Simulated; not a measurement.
# TiSi: what the fields show

Input

```
crystal:
  lattice:
    - [1.80558988, -2.10854311, 0.0]
    - [1.82676612, 2.12670489, 0.0]
    - [0.0, 0.0, 3.803934]
  atoms:
    - { symbol: Ti, position: [0.5, 0.5, 0.0] }
    - { symbol: Si, position: [0.0, 0.0, 0.5] }
hamiltonian:
  xc: pbesol
  pseudopotentials: { kind: paw }
kpoints:
  mp_grid: { grid: [8, 8, 6] }
scf:
  occupations: { method: fermi_dirac, width: 0.05 }
output:
  forces: true
  stress: true
  eigenvalues: true
  write_density: true
  write_potential: true
  elf: true
  volumetric_format: npy
```

Launched as:

```sh
dft run input.yaml --threads 2 --pin off --max-ram 5632MiB --backend cpu --events-out ev --progress --plain --runs-dir out
```

Below, planes, directions and counts refer to the conventional cell (a = 2.78 Å, b = 3.80 Å, c = 2.80 Å, α = 90.00°, β = 98.76°, γ = 90.00°).

Space group P2/m; a cell that goes back to a database of computed crystals (as listed there, or changed since), not necessarily the ambient phase; computed pressure about −4 GPa in this cell.

The calculation used Kohn-Sham DFT of a periodic cell, PBEsol, built-in PAW.

Core electrons are frozen (PAW), and the valence fields are smoothed inside the atomic spheres.

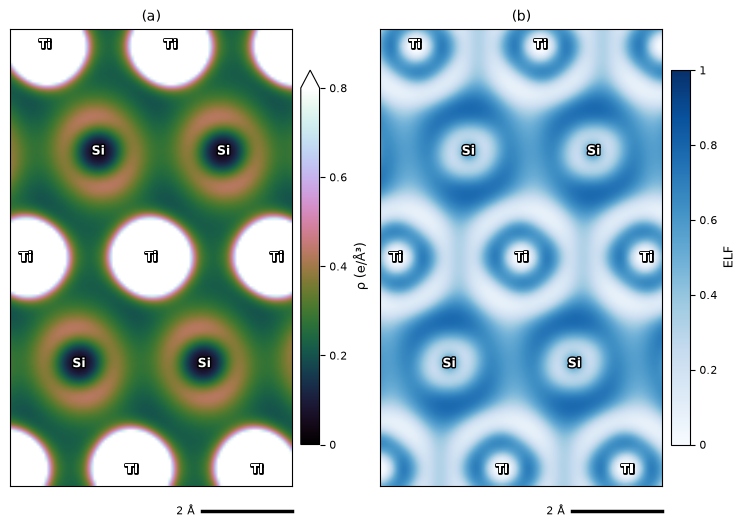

Figure 1. (a) valence pseudo-density; (b) electron localisation function on the (011) plane of the conventional cell.

Read the bonding off the picture.

The section cuts through Ti and Si sites. Ti–Si (2.63 Å): ρ is about 0.29 e/Å³ halfway; the ELF peaks at about 0.75 in the valence shell of Si, 0.9 Å from its nucleus, and is about 0.40 at the midpoint. Ti–Ti (2.78 Å): ρ at the midpoint is about 0.25 e/Å³; the ELF is about 0.30 at the midpoint. Ti–Si (2.85 Å): ρ is about 0.23 e/Å³ halfway; the ELF peaks at about 0.70 in the valence shell of Si, 1.0 Å from its nucleus, and is about 0.35 at the midpoint. Between the atoms the lowest density in this plane is 0.2 e/Å³. The features right at Ti lie inside the PAW spheres, where the map follows smoothed inner orbitals and isn't to be read closely.

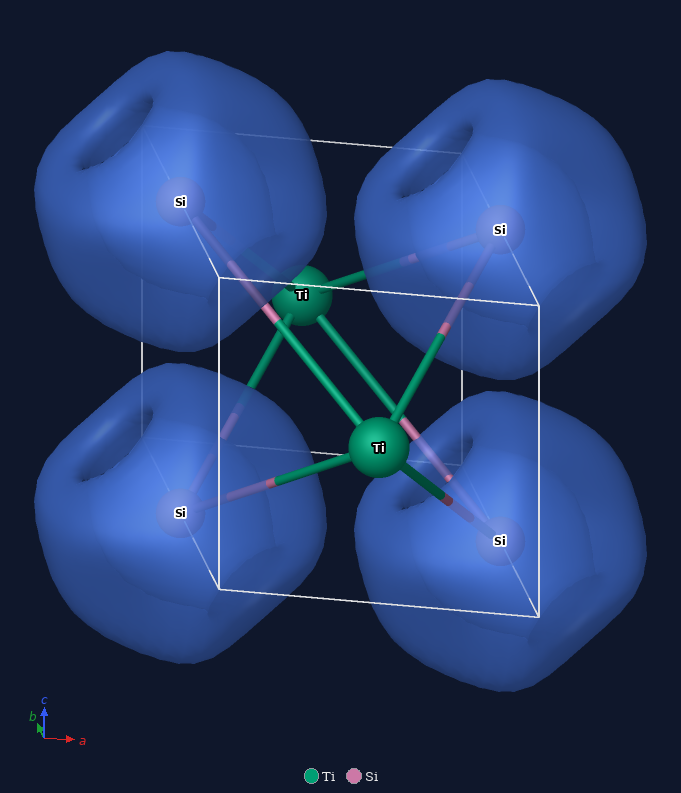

Figure 2. Isosurface of the electron localisation function at 0.6 (blue), seen at an oblique angle. Only the valence region is drawn (cores and ρ < 0.01 e/Å³ removed). Sticks mark near contacts.

Identify the bonds, lone pairs and shells in this picture.

The surface consists of one region wrapped around Si (its valence shell), counted in one cell of 2 atoms. Any copies at cell faces, edges or corners count once.

Does the calculation make it a metal, or give it a gap?

It is metallic or semimetallic at this level of theory: no gap opens.

Timing: the PBEsol single point behind this (2 atoms in its input) needed 2.3 s (wall time) on 2 threads of Arm Neoverse V1, with a peak memory of 0.34 GiB. The host was shared, and the program was a development build.
